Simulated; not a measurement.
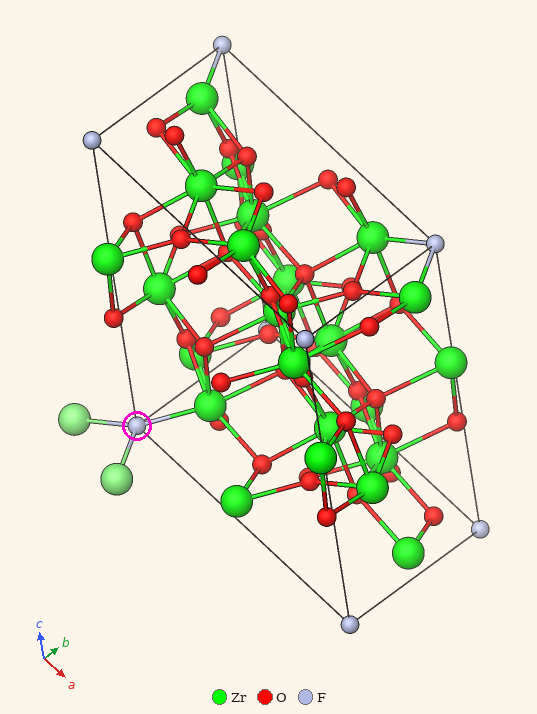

Shown here is a ball-and-stick view of the crystal, taken slightly off an axis. The lines enclose the cell (the run's own, in a reduced setting); boundary atoms appear with their images. The neighbours of the ringed atom that lie outside the box are added in fainter colours.

Treated as bonds: F–Zr up to 3.02 Å, O–Zr up to 2.71 Å (cut-off distances).

The composition is Zr$_{16}$O$_{31}$F.

What kind of network do the bonds form?

Answer. The bonds build a three-dimensional framework.

Describe the circled atom and its bonds.

Answer. It is the only fluorine atom in the cell, bonded to three Zr.

Provenance: a structure as deposited in the Crystallography Open Database, repeated into a supercell with a point defect put in. Earlier steps of the study may have refined or changed the cell and positions. The program was used for an electronic-structure calculation on it.

At this level of theory the cell isn't at rest (compressed, at 6 GPa and force components up to 3.1 eV/Å), so its distances can differ from those at equilibrium, the more so the softer the solid.

A run of the calculation behind this (48 atoms in its input) took 2 min of wall time on 4 threads of AMD EPYC 7R43 (Zen 3), with a peak memory of 3.5 GiB. The command was `dft run input.yaml --threads 4 --pin off --max-ram 8192MiB --backend cpu --events-out ev --progress --plain --runs-dir out`. The host was shared with other jobs. The program was a development build.
